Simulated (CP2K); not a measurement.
**A series of single points on Co**

System: Co (P-3m1, 2 atoms in the cell).
Method: Kohn-Sham DFT of a periodic cell, PBEsol, GTH-PBE with UZH-TZVP basis, spin-polarised (CP2K 2026.2).

The 6 runs differ only in the geometry, by an even scaling of the cell at fixed fractional positions. The structure derives from a Materials Project entry.

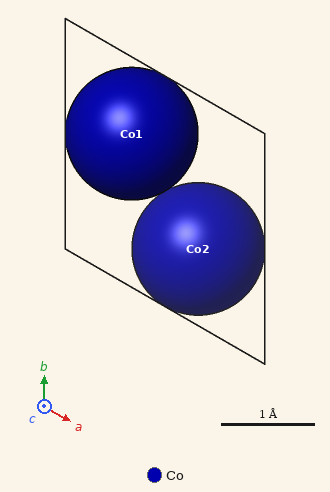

Figure 1. The structure of run 4 (spheres-only view of the cell of the calculation, along the c axis; atoms are numbered from 1 in the order of the input). An atom can appear more than once, as a periodic image.

**Input of run 4**
```
&GLOBAL
  PROJECT co_eos
  RUN_TYPE ENERGY_FORCE
  PRINT_LEVEL LOW
&END GLOBAL
&FORCE_EVAL
  METHOD QS
  STRESS_TENSOR ANALYTICAL
  &DFT
    BASIS_SET_FILE_NAME BASIS_MOLOPT_UZH
    POTENTIAL_FILE_NAME POTENTIAL_UZH
    UKS T
    MULTIPLICITY 5
    WFN_RESTART_FILE_NAME previous-RESTART.kp
    &MGRID
      CUTOFF 850
      REL_CUTOFF 60
      NGRIDS 5
    &END MGRID
    &QS
      METHOD GPW
      EPS_DEFAULT 1.0E-10
    &END QS
    &KPOINTS
      SCHEME MONKHORST-PACK 12 12 7
      GAMMA_CENTERED T
      SYMMETRY T
      SYMMETRY_BACKEND SPGLIB
    &END KPOINTS
    &SCF
      SCF_GUESS RESTART
      EPS_SCF 1.0E-6
      MAX_SCF 150
      ADDED_MOS 16 20
      CHOLESKY OFF
      EPS_EIGVAL 1.0E-7
      &DIAGONALIZATION ON
        ALGORITHM STANDARD
      &END DIAGONALIZATION
      &MIXING ON
        METHOD PULAY_MIXING
        ALPHA 0.4
        BETA 1.5
        NBUFFER 6
      &END MIXING
      &SMEAR ON
        METHOD FERMI_DIRAC
        ELECTRONIC_TEMPERATURE 580.23
      &END SMEAR
    &END SCF
    &XC
      &XC_FUNCTIONAL
        &PBE
          PARAMETRIZATION PBESOL
        &END PBE
      &END XC_FUNCTIONAL
    &END XC
    &PRINT
      &KPOINTS ON
      &END KPOINTS
      &MULLIKEN ON
      &END MULLIKEN
      &MO ON
        ENERGIES T
        OCCUPATION_NUMBERS T
        &EACH
          QS_SCF 0
        &END EACH
        ADD_LAST NUMERIC
      &END MO
    &END PRINT
  &END DFT
  &SUBSYS
    &CELL
      ABC 2.5038379689 2.5038379690 4.0901994896
      ALPHA_BETA_GAMMA 90.0000000000 90.0000000000 120.0000000002
      PERIODIC XYZ
    &END CELL
    &COORD
      Co  -0.0000000002 1.4455915255 3.0273161600
      Co  1.2519189846 0.7227957626 1.0628833296
    &END COORD
    &KIND Co
      BASIS_SET TZVP-MOLOPT-PBE-GTH-q17
      POTENTIAL GTH-PBE-q17
      MAGNETIZATION 2.0
    &END KIND
    &PRINT
      &ATOMIC_COORDINATES ON
      &END ATOMIC_COORDINATES
      &CELL ON
      &END CELL
      &SYMMETRY ON
      &END SYMMETRY
    &END PRINT
  &END SUBSYS
  &PRINT
    &FORCES ON
    &END FORCES
    &STRESS_TENSOR ON
    &END STRESS_TENSOR
  &END PRINT
&END FORCE_EVAL
```

Command:
```bash
OMP_NUM_THREADS=1 cp2k.psmp -i co_eos.inp -o co_eos.out
```

Run 3 differs from it as follows:
```diff
-      ABC 2.5038379689 2.5038379690 4.0901994896
+      ABC 2.4706706468 2.4706706468 4.0360182824
-      Co  -0.0000000002 1.4455915255 3.0273161600
-      Co  1.2519189846 0.7227957626 1.0628833296
+      Co  -0.0000000001 1.4264423631 2.9872145355
+      Co  1.2353353235 0.7132211814 1.0488037469
```

**Results, with one run withheld**

| run | volume per atom (Å³) | free energy per atom, from the lowest run given (meV) | pressure (GPa) |
| --- | --- | --- | --- |
| 1 | 10.233 | 5.34 | 6.67 |
| 2 | 10.450 | 0.00 | 1.29 |
| 3 | 10.668 | ? | ? |
| 4 | 11.103 | 22.80 | −11.76 |
| 5 | 11.321 | 41.11 | −15.15 |
| 6 | 11.539 | 63.75 | −18.11 |

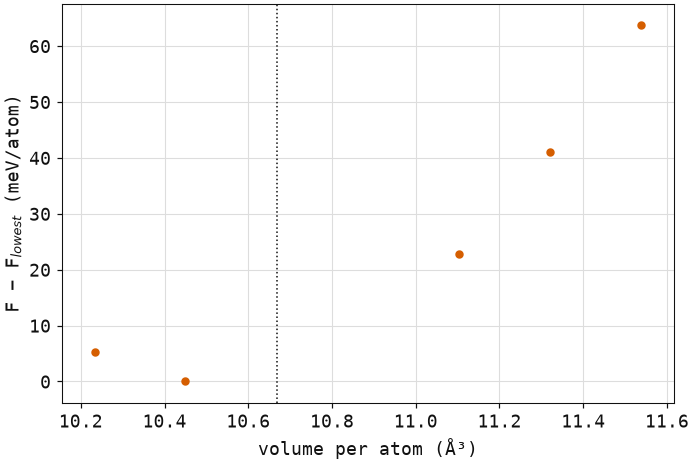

Figure 2. Free energy per atom of the runs given; the dotted line marks run 3.

Estimate the energy of run 3 from the others.

A cubic polynomial in V^(−2/3) (the Birch–Murnaghan form), fitted to the 5 runs given, misses them by at most 0.01 meV per atom. With x = V^(−2/3) − 0.20330 Å⁻², it reads F = 10.662 − 4180.6 x + 3.9778e+05 x² + 7.0665e+05 x³ (meV per atom). At run 3 it gives 1.63 meV per atom, and the run itself gives 1.58. The slope of the fit gives a pressure −dF/dV of −3.58 GPa there, and the run prints −3.54 GPa. The fit has its minimum at 10.505 Å³ per atom, where V d²F/dV² gives 241 GPa. Cell shape and fractional positions are held, so this is the stiffness under even scaling; the relaxed bulk modulus wasn't computed.

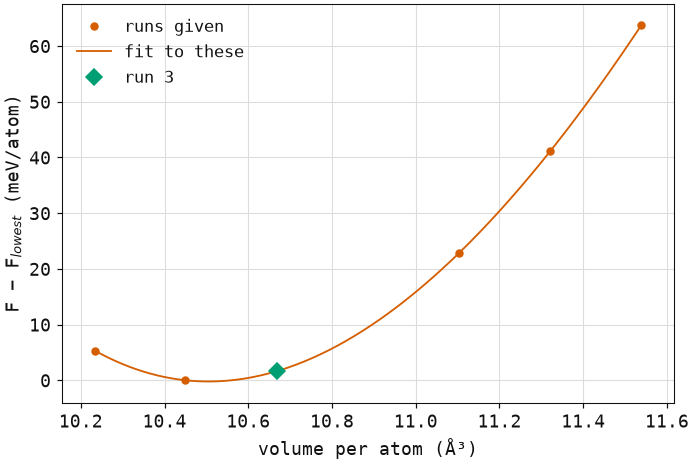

Figure 3. The fit and the withheld run.

**Some lines of the output (run 3)**
```
[...]
 CELL| Volume [angstrom^3]:                                            21.336023
 CELL_REF| Volume [angstrom^3]:                                        21.336023
                        Smear method:                                FERMI_DIRAC
  Step     Update method      Time    Convergence         Total energy    Change
  Fermi energy:                                                 0.51466831499742
  Total energy:                                              -290.37994575032189
  Total energy (extrapolated to T->0):                       -290.37969369379027
 MO| E(Fermi):            0.514668 a.u.         14.004837 eV
```

Run times: 6 timed runs behind this (PBEsol single point; inputs of 2 atoms) needed 3.2 to 6.6 min of wall time each (median 3.7 min), on one thread of Arm Neoverse V1. The hosts were shared, so the times are rough.
